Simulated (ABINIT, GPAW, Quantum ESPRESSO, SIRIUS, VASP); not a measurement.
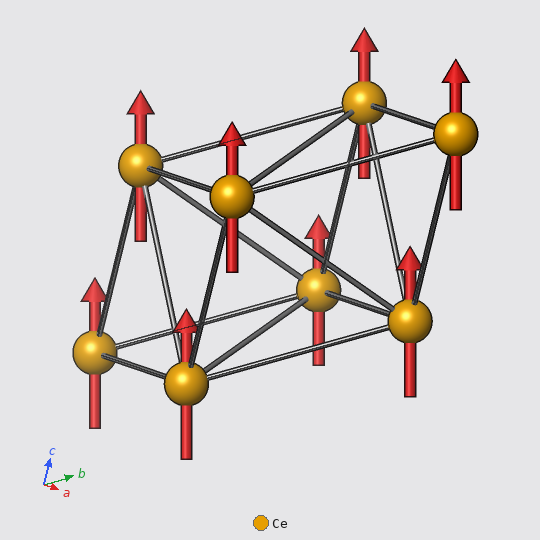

Ce, face-centred cubic (Cu type), space group Fm-3m (No. 225), a = 5.161 Å, b = 5.161 Å, c = 5.161 Å, α = 90.00°, β = 90.00°, γ = 90.00°. The run's cell of 1 atom, with the site moments from Quantum ESPRESSO (SSSP 1.3 efficiency) as arrows (above 0.25 μB; red up, blue down). The cell is a structure as deposited in the Crystallography Open Database.

One fixed geometry in five programs or potential sets. Alike in all runs: functional PBE; k mesh 9 × 9 × 9 on the run's cell of 1 atom; occupations fermi-dirac, width 0.05 eV; collinear spin, ferromagnetic start; no spin-orbit coupling. All runs are metallic.

```tsv
program	pressure (GPa)	net moment (μB per cell of 1)
Quantum ESPRESSO (SSSP 1.3 efficiency)	-4.7	0.86
SIRIUS (SSSP 1.3.0 PBE efficiency)	?	?
GPAW (PAW data 1.2.1)	-5.0	0.88
ABINIT (JTH PAW PBE v2.0)	-4.6	0.83
VASP (PBE potentials, release 64 Ce)	-5.1	0.82
```

> What does SIRIUS (SSSP 1.3.0 PBE efficiency) give?

A pressure of -4.8 GPa and a moment of 0.85 μB. The other rows span -5.1 to -4.6 GPa and 0.82 to 0.88 μB.

> Is this cell larger or smaller than the equilibrium cell of this functional?

Larger: all pressures given are negative (-5.1 to -4.6 GPa), so its volume would shrink.

Plane-wave pressures hold the error of each finite cutoff. Each run keeps the magnetic state that it reached from a ferromagnetic start.

Notes on single rows: GPAW (PAW data 1.2.1): one-centre terms of the f shell are cut off.

Caveat: semilocal functionals without U treat localised f shells poorly, and where the shell is open runs can settle in different occupations.

Wall-clock times: PBE single point in Quantum ESPRESSO, 2 min on one thread. Each time covers all that its run computed. The hosts were shared, so the times are rough. The version of Quantum ESPRESSO was 7.5.
